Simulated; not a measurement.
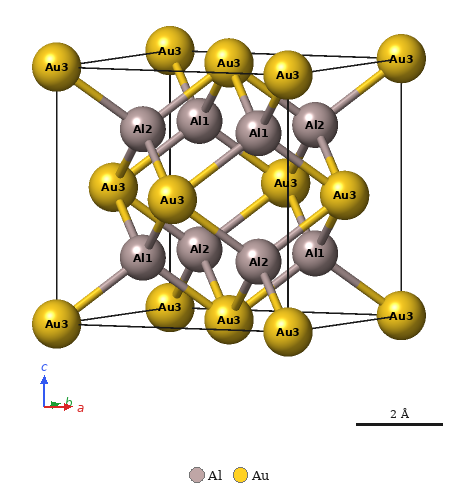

The structure (ball-and-stick view of the cell 4 times as large as that of the calculation, set on its symmetry axes, seen at an oblique angle; atoms are numbered from 1 in the order of the input). Near neighbours in the crystal (not all of them lie inside the picture): Al has 4 Au at 2.60 Å; Au has 8 Al at 2.60 Å.

Single-point calculation of Al$_{2}$Au

The run: single-point calculation of Al$_{2}$Au (Fm-3m, 3 atoms in the cell). Method and program: DFT PBE, scalar-relativistic, plane waves, PAW, no spin polarisation.

The structure derives from an entry of the Crystallography Open Database. Figures and captions count atoms from 1; the log counts them from 0 in places.

The input
```yaml
crystal:
  lattice:
    - [0.0, 3.0, 3.0]
    - [3.0, 0.0, 3.0]
    - [3.0, 3.0, 0.0]
  atoms:
    - { symbol: Al, position: [0.25, 0.25, 0.25] }
    - { symbol: Al, position: [0.75, 0.75, 0.75] }
    - { symbol: Au, position: [0.0, 0.0, 0.0] }
basis:
  ecutwfc: 420
kpoints:
  mp_grid: { grid: [12, 12, 12] }
hamiltonian:
  xc: pbe
scf:
  occupations: { method: gaussian, width: 0.1 }
output:
  forces: true
  stress: true
  eigenvalues: true
  populations: true
  write_density: true
  write_potential: true
  elf: true
  volumetric_format: npy
```

Hardware: 1 thread of an Arm (aarch64) CPU, shared host.

Launch command:
```bash
dft run input.yaml --threads 1 --pin off --max-ram 2560MiB --backend cpu --events-out ev --progress --plain --runs-dir out
```

Output
```
Engine: dft, aarch64-unknown-linux-gnu
Pseudopotentials: kind: paw
Pseudopotential: Al, paw, valence charge 3, recommended cutoff 420 eV (normal), Al.paw
Pseudopotential: Au, paw, valence charge 19, recommended cutoff 420 eV (normal), Au.paw
Functional definition: PBE
  parameter kappa = 0.804
  parameter beta = 0.06672455060314922
  exchange = pbe_x(kappa = kappa, mu = beta*pi^2/3)
  correlation = pbe_c(beta = beta)
Crystal: 3 atoms, lattice volume = 54.000 Å³
Basis set: ecut = 420 eV, 1067 PW (Γ), exchange–correlation on 60×60×60 points (8 copies of the dense FFT grid, shifted against one another)
Bands: 17, of which v1, the nominal top of the filled ones, is band 13 counted from 1 (12 counted from 0)
Symmetry: 48 space group operations
Space group: Fm-3m (ITA 225), of the structure as read, at distance tolerance 3.8e-5 Å
k-points: 72 of 1728
Non-local potential: Al, projectors of the file, l = 0: 2, l = 1: 2, l = 2: 1
Non-local potential: Au, projectors of the file, l = 0: 3, l = 1: 2, l = 2: 2, l = 3: 1
PAW form: soft (Blöchl's): semilocal exchange-correlation on the pseudo side does not see the compensation charge
PAW one-centre angular grid: Al, 110 points (default); XC on 64 Gauss nodes
PAW one-centre angular grid: Au, 590 points (default); XC on 64 Gauss nodes
Initial density: superposition of atomic densities (neutral atoms: chi_scale 0, normalization atom), corrected by the library's trained network
Initial wavefunctions: pseudopotential atomic-orbital guess
Functional: x = pbe(κ = 0.804, μ = 0.2195149727645171), c = pbe(β = 0.06672455060314922)
SCF iter   1: F=—  HF=-14225.619352 eV  |F-HF|=—  |Δ(HF+E_count)|=         —  Δρ=2.37e-3  dr2=2.66e-3  ethr=1.77e-3  ⟨swp⟩=5.2  Hψ=6137  notcnv=0
preconditioner: auto → Kerker (q_TF=auto, 2.400 Å⁻¹)  [metal: Δε(μ)=0.046 eV  Ē_g=9.460 eV  σ=0.100 eV  W_gap=0.26  n_scr=14 (ndim 8)  ℏωp=20.8 eV  f_vac=0.007  D(μ)=0.95/eV (n_scr^D=0)]
SCF iter   2: F=—  HF=-14225.619933 eV  |F-HF|=—  |Δ(HF+E_count)|=   5.81e-4  Δρ=1.16e-3  dr2=7.47e-4  ethr=1.07e-5  ⟨swp⟩=2.2  Hψ=2257  notcnv=0
SCF iter   3: F=—  HF=-14225.620292 eV  |F-HF|=—  |Δ(HF+E_count)|=   3.59e-4  Δρ=5.84e-4  dr2=2.48e-4  ethr=2.99e-6  ⟨swp⟩=1.2  Hψ=1205  notcnv=0
SCF iter   4: F=—  HF=-14225.620448 eV  |F-HF|=—  |Δ(HF+E_count)|=   1.56e-4  Δρ=1.32e-4  dr2=1.62e-5  ethr=9.91e-7  ⟨swp⟩=2.0  Hψ=1708  notcnv=0
SCF iter   5: F=—  HF=-14225.620420 eV  |F-HF|=—  |Δ(HF+E_count)|=   2.82e-5  Δρ=4.55e-5  dr2=2.16e-6  ethr=6.47e-8  ⟨swp⟩=2.0  Hψ=1727  notcnv=0
SCF iter   6: F=-14225.620421 eV  HF=-14225.620421 eV  |F-HF|=3.22e-8  |Δ(HF+E_count)|=   6.77e-7  Δρ=1.05e-5  dr2=5.59e-8  ethr=4.00e-10  ⟨swp⟩=8.4  Hψ=9003  notcnv=0
SCF 1 converged in 6 iterations: F = -14225.620421 eV  dr2 = 5.59e-8
  greatest PAW one-centre occupation: 1.001 electrons in one spin orbital (limit 2), on the Au atom at site 2 (counted from 0), in its partial waves of l = 0
```

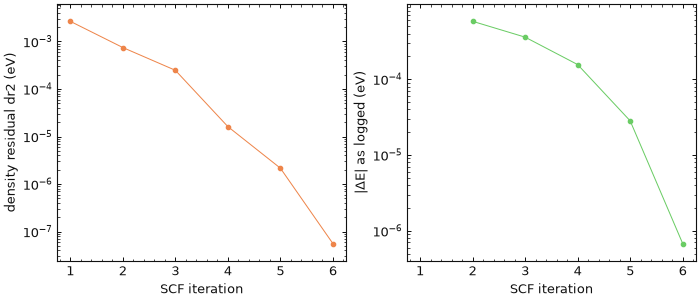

Convergence of the self-consistent field: density residual dr2 and size of the energy change against the SCF iteration. The residual falls at every step.

```
SCF converged after 6 iterations
Free energy (F): -14225.620421 eV
Harris-Foulkes:  -14225.620421 eV  (|F-HF|=3.22e-8)
Internal energy: -14225.615655 eV  (E = F + TS)
E sigma→0 (E₀):  -14225.618038 eV
Entropy (-TS):   -0.004766 eV (-1.589 meV/atom)
Fermi energy:    11.280855 eV
--- Per-component energies (eV) ---
  E_band       = -374.301208
  E_kinetic    = 650.362690
  E_local      = -2964.463022  (includes V_loc(G=0)·N_el)
  E_nonlocal   = 88.466617
  E_hartree    = 1275.998169
  E_xc         = -309.586123
  E_vxc        = -336.112885  (∫ρ·V_xc dr)
  E_paw        = -10638.309523  (= ΣΔE_a)
  E_vpaw       = -364.567432  (= ΣTr[D̂ρ^β])
  E_aug_tail   = 0.001402  (compensation charges beyond the density's cutoff)
  E_ewald      = -2328.085865
  E_smearing   = -0.004766  (= −TS)
  E_closure    = -0.000000  (closes the sum)
  Σ components = -14225.620421   (vs F -14225.620421, Δ=0.00e0)
--- Forces (eV/Å), atoms counted from 1 ---
  atom   1  Al    -0.00000000    -0.00000000     0.00000000
  atom   2  Al    -0.00000000     0.00000000     0.00000000
  atom   3  Au    -0.00000000     0.00000000    -0.00000000
  max |Σ_I F_I| component: 9.25e-17 eV/Å
--- Stress (GPa, compression-positive) ---
        3.416170       0.000000       0.000000
        0.000000       3.416170       0.000000
       -0.000000      -0.000000       3.416170
  P = ⅓ Tr σ = 3.4162 GPa (34.162 kbar)
--- Band table (eV; the first three rows and the last of 72) ---
  k-point 0: bands = ["-95.9186", "-47.3056", "-47.3056", "-47.3056", "0.7194", "4.6757", "4.6757", "4.6757", "5.6333", "5.6333", "13.5130", "14.2190", "14.2190", "14.2190", "15.1867", "15.1867", "15.1867"]
  k-point 1: bands = ["-95.9186", "-47.3056", "-47.3056", "-47.3056", "0.8108", "4.6450", "4.6991", "4.6991", "5.6282", "5.6282", "12.7151", "13.7016", "13.8336", "13.8336", "15.6060", "15.6060", "16.1539"]
  k-point 2: bands = ["-95.9186", "-47.3058", "-47.3056", "-47.3056", "1.0798", "4.5675", "4.7600", "4.7600", "5.6208", "5.6208", "10.9466", "13.2185", "13.2185", "13.8537", "15.9463", "15.9463", "16.3414"]
  k-point 71: bands = ["-95.9186", "-47.3063", "-47.3063", "-47.3059", "4.2315", "4.2315", "4.9501", "5.0317", "5.4894", "6.0759", "7.2462", "7.2462", "9.0856", "15.3978", "15.3978", "16.4829", "16.5740"]
--- Löwdin populations: 3 sites ---
  site symbol       q [e]
     0     Al      3.2333
     1     Al      3.2333
     2     Au     18.3153
  spilling = 0.008722 (of n_electrons = 25.000000)
```

File populations.tsv
```
# site	symbol	l	j	q
# orbitals = lowdin
# n_electrons = 25.000000
# spilling = 0.008722
0	Al	0_3S	-	0.983238
0	Al	1_3P	-	2.250083
1	Al	0_3S	-	0.983238
1	Al	1_3P	-	2.250083
2	Au	0_5S	-	1.953292
2	Au	0_6S	-	0.870552
2	Au	1_5P	-	5.987178
2	Au	2_5D	-	9.504281
```

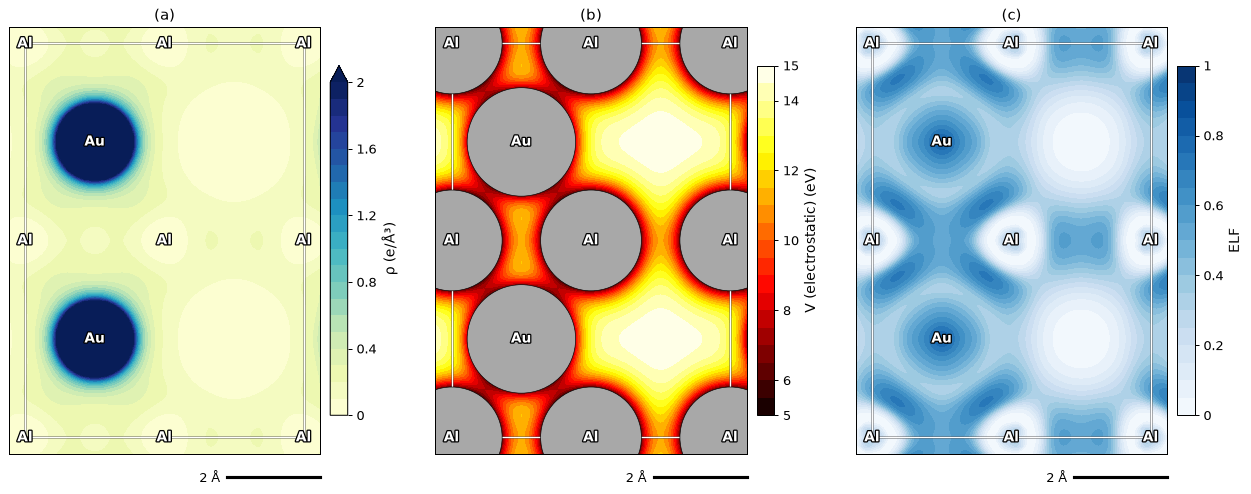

(a) valence electron density; (b) electrostatic potential (local pseudopotential plus Hartree) felt by an electron; (c) electron localisation function on the (101) plane of the conventional cell. Grey discs, where drawn, cover atomic cores. The section cuts through Al and Au sites. Al–Au (2.60 Å): ρ at the midpoint is about 0.41 e/Å³; the ELF is about 0.50 at the midpoint (no localised pair between them). Away from the nuclei the density in this plane falls to 0.02 e/Å³ at its lowest. The strong features right at Au lie inside the PAW spheres (semicore, d or f shells) and say nothing about bonding. Outside the cores the potential energy rises away from the atoms and is highest about 2.6 Å from the nearest atoms; outside the discs it spans about 9 eV, and its zero is arbitrary. The plotted fields are those of the smooth pseudo-waves, so they aren't physical inside the PAW spheres.

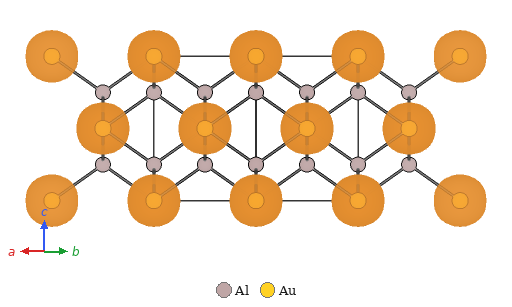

Isosurface of the valence charge density (pseudo) at 0.6 e/Å³ (orange), seen along [110]. Sticks mark near contacts. The outline is the cell set on symmetry axes. At this value the density breaks into separate islands; it holds about 65 % of the electrons treated as valence (semicore included). It is pinched off along the Al–Au (2.60 Å) contacts. On the grid the lowest density along these lines, outside the cores, is 0.29 e/Å³ (Al–Au, 2.60 Å).

Key numbers

```json
{"quantity": "outcome", "value": "converged"}
{"quantity": "space group (tolerance 0.01 Å)", "value": "Fm-3m (225)"}
{"quantity": "electrons treated", "value": "25"}
{"quantity": "free energy", "value": "−14225.6204 eV"}
{"quantity": "Fermi energy", "value": "11.281 eV"}
{"quantity": "gap on the k-point mesh", "value": "none (metallic)"}
{"quantity": "pressure", "value": "3.42 GPa"}
{"quantity": "largest force (length of the vector)", "value": "under 0.001 eV/Å"}
{"quantity": "wall time", "value": "4.2 s"}
{"quantity": "peak memory", "value": "0.34 GiB"}
```

Remarks

Spin–orbit coupling is left out, which matters for Au.
